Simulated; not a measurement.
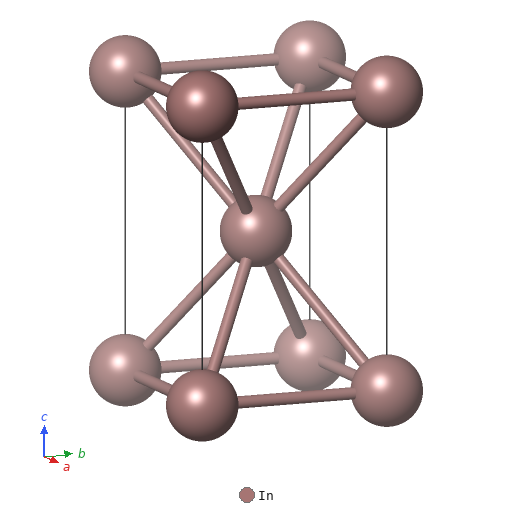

System: In, space group I4/mmm (No. 139). The picture shows the conventional cell.

The given structure:
```yaml
crystal:
  lattice:
    - [-1.62547, 1.62547, 2.47370]
    - [1.62547, -1.62547, 2.47370]
    - [1.62547, 1.62547, -2.47370]
  atoms:
    - { symbol: In, position: [0.00000, 0.00000, 0.00000] }
```

Calculation: plane-wave DFT, no spin polarisation; energies at scaled volumes of the given cell, shape and fractions fixed, counted from the fit's minimum, third-order Birch-Murnaghan fit. Level: PBE.

- k mesh: 11×11×11
- occupations: Fermi–Dirac
- smearing width: 0.05 eV
- potentials: built-in PAW
- wave cutoff: 420 eV
- density cutoff: 1680 eV

Describe the result: the energy and pressure against volume. The volume takes the values 24.57, 25.10, 25.62, 26.14, 26.67, 27.19, 27.71 Å³/atom.

A third-order Birch–Murnaghan fit gives V0 = 27.52 Å³/atom, B0 = 34.8 GPa and B′ = 5.2. The energy falls from 43.34 meV/atom at volume 24.57 Å³/atom to 0.14 meV/atom at 27.71 Å³/atom. The pressure falls from 5.30 GPa at volume 24.57 Å³/atom to −0.24 GPa at 27.71 Å³/atom, and changes sign near 27.53 Å³/atom.

```csv
volume (Å³/atom),energy (meV/atom),pressure (GPa)
24.57,43.34,5.30
25.10,28.07,4.08
25.62,16.54,3.00
26.14,8.34,2.04
26.67,3.08,1.19
27.19,0.44,0.44
27.71,0.14,-0.24
```

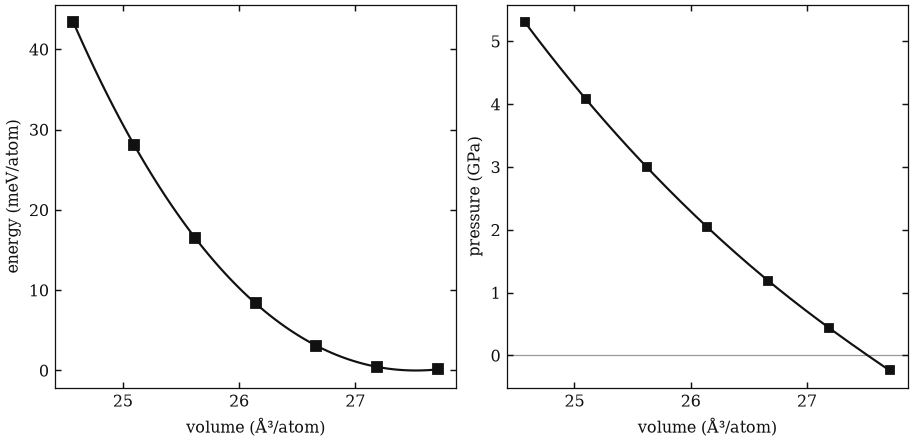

Note: the atomic fractions, and in a volume scan the shape, are frozen while scaling, which makes layered, chain and framework solids too stiff.

Cost: a run of the PBE equation of state behind this took 20 s on one thread of Intel Xeon at 2.3 GHz. The host was shared, and the program was a development build.
